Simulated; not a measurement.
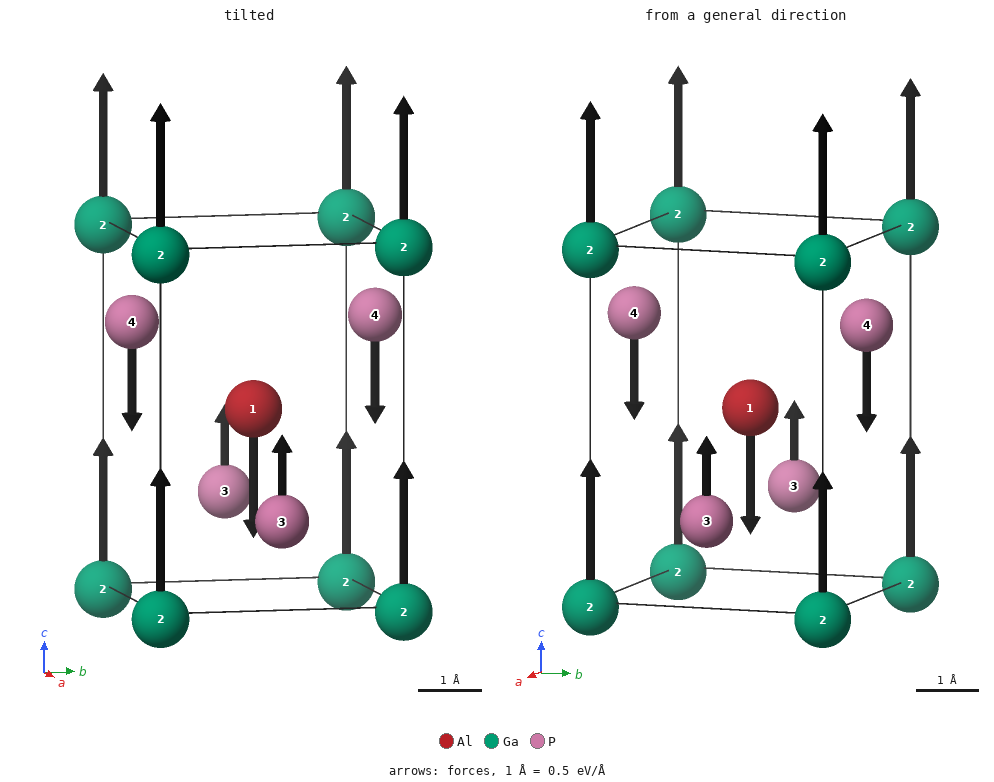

We look at a spheres-only model of the crystal slightly off an axis and from a general direction. The wireframe shows the simulation cell. The arrows are the computed forces on the atoms.

System: AlGaP2. Run with an electronic-structure code, DFT PBE, scalar-relativistic, plane waves, PAW and these settings: an energy cutoff of 420 eV, k-points on an 8×8×6 grid, Gaussian smearing of 0.02 eV, no spin polarisation.

Q: Do the forces show a relaxed structure?

A: No. The atoms still feel forces of up to about 1 eV/Å, far above a usual threshold of 0.01 to 0.03 eV/Å.

Q: Identify the atom with the maximum force.

A: Ga2, about 1 eV/Å.

Q: How large is the mean force on each element?

A: Mean magnitudes: about Al 0.82 eV/Å, Ga 1 eV/Å, P 0.59 eV/Å.

The starting point was a structure listed in the Materials Project. The cell was then strained or its atoms displaced on purpose. A calculation with the program used it as input.

Cost: the PBE single point behind this (4 atoms in its input) took 20 s (wall time) on one thread (processor not recorded). The program was a development build.
